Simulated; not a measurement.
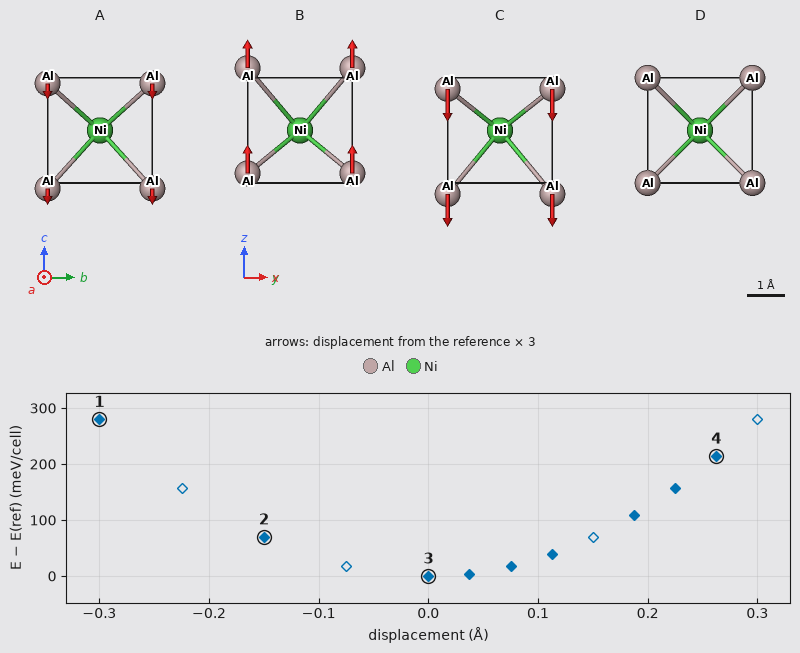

A scan of a crystal of AlNi (P4/mmm): the whole Al sublattice is shifted rigidly, along Cartesian [0 0 1], all else fixed. The frames are shuffled; the numbered points of the plot belong to them. Hollow markers are points alike by symmetry, not computed again. A ball-and-stick model of the cell of the calculation, seen along the a axis. Red arrows: displacements from the reference.

Method: DFT PBEsol, scalar-relativistic, plane waves, PAW. Set-up: plane-wave cutoff 420 eV; k-point mesh 20 × 20 × 20; occupations gaussian; smearing width 0.15 eV; no spin polarisation. Energies (free energies at the smearing named) are counted from the relaxed crystal.

Which frame belongs to which numbered point?

Answer. Point 1 is frame C (the displacement −0.30 Å, 279.8 meV/cell); 2 is frame A (the displacement −0.15 Å, 70.0 meV/cell); 3 is frame D (the displacement 0.00 Å, 0.0 meV/cell); 4 is frame B (the displacement 0.2625 Å, 214.3 meV/cell). Of the computed points the lowest is at the displacement 0.00 Å, 0.0 meV/cell. A fit over the points gives a curvature at zero of about 6.2 eV/Å² per cell. The well is symmetric. At the highest point the shortest interatomic distance is 2.32 Å, against 2.48 Å in the reference. The distortion takes the space group from P4/mmm to P4mm.

Run times: 9 of the runs behind this (PBEsol single point; inputs of 2 atoms) took 9.7 to 21 s of wall time each (median 15 s), on one thread of Intel Xeon 6975P-C (Granite Rapids). Launch command: `dft run input.yaml --threads 1 --pin off --max-ram 2560MiB --backend cpu --events-out ev --progress --plain --runs-dir out`. The hosts were shared, so the times are rough. The program was a development build.
